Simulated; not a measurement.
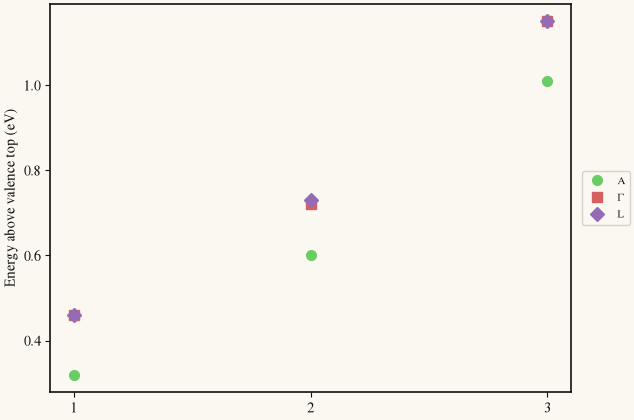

Lowest conduction level at each named k point, counted from the valence-band top at A, by several methods on one cell of GeSb₄Te₇, space group P-3m1 (No. 164), 12 atoms in the cell, relaxed with r2SCAN+rVV10; a = 4.266 Å, c = 24.224 Å (hexagonal axes). All runs are without spin-orbit coupling and carry no moments.

> Which column is which method? They are PBE0, PBE and HSE06.

1 is PBE; 2 is HSE06; 3 is PBE0.

```
method  program  A (eV)  Γ (eV)  L (eV)
   PBE  unnamed    0.32    0.46    0.46
 HSE06  unnamed    0.60    0.72    0.73
  PBE0  unnamed    1.01    1.15    1.15
```

> Does HSE06 shift these levels rigidly from PBE?

The shifts are +0.28 eV at A, +0.26 eV at Γ and +0.27 eV at L, and at points that aren't plotted +0.27 eV (M), +0.30 eV (K) and +0.28 eV (H): over the named points that both runs hold, a spread of 0.04 eV on a mean of 0.28 eV, so one shift describes them well.

Settings. PBE: built-in PAW set, 12×12×2 k mesh, 420 eV cutoff, Fermi-Dirac smearing of 0.02 eV. HSE06: built-in PAW set, 6×6×1 k mesh, 420 eV cutoff, fixed occupations. PBE0: built-in PAW set, 6×6×1 k mesh, 420 eV cutoff, fixed occupations.

These are three of the 5 methods that were run on this cell. The cell comes from a database of computed structures, and whether it is the stable form of this composition wasn't checked. Spin-orbit coupling is left out, which matters for Te, Sb and Ge. HSE06 and PBE0: the PAW data sets were made with another functional. LDA, GGA and most meta-GGA functionals understate gaps.

Wall-clock times with 12 atoms in the input: PBE band structure, 48 s; PBE0 single point, 6.6 min; HSE06 single point, 6.7 min. They ran on 4 threads of Arm Neoverse V2. Launch command: `dft run input.yaml --threads 4 --pin off --max-ram 7372MiB --backend cpu --events-out ev --progress --plain --runs-dir out`. This isn't a like-for-like benchmark. The hosts were shared, and the program was a development build.
